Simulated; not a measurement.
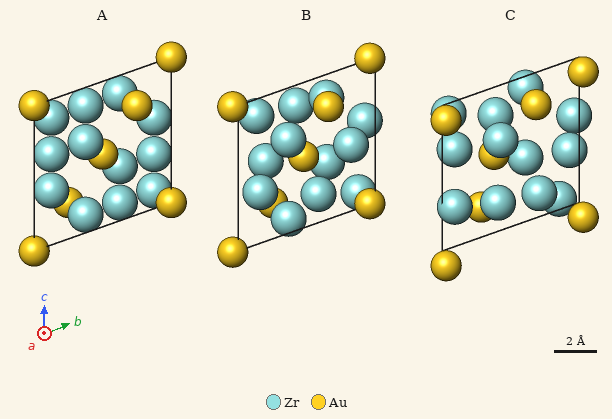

Molecular dynamics of a 16-atom cell of Zr$_{3}$Au (set up in Pm-3n), 473 fs long. The cell was cut from the crystal with space group Pm-3n. 3 frames in shuffled order; frame A is the first. Style: spheres-only. Shown: the reduced simulation cell, along the a axis. Atoms are followed out of the cell. Lengths and directions refer to the drawn axes.

Level of theory: DFT PBE, scalar-relativistic, plane waves, PAW. Run with plane-wave cutoff 420 eV; k-point mesh 2 × 2 × 2; Fermi-Dirac smearing 0.36 eV; volume 1.15 times that of the reference cell; Langevin thermostat (NVT); set temperature 4200 K; time step 3.38 fs; friction 0.02 per fs.

Question: Put the frames in order of time.

Answer: A, B, C, at 0 fs, 78 fs, 473 fs; the root-mean-square distance from the start grows as 0.00, 0.40, 0.80 Å. In the second half of the run the atoms are, in the root-mean-square, this far from where they began (common drift taken out): Zr 0.71 Å, Au 0.60 Å. Against the typical shortest distance between atoms in the first frame, about 2.9 Å these are large excursions, but over 473 fs one can't yet tell strong vibration from the start of diffusion.

Limits of the set-up: the k-point mesh may be coarse for a cell with partly filled bands.

Cost: 23 min on 2 threads of Arm Neoverse V2, on a shared host, peak memory 1.3 GiB.
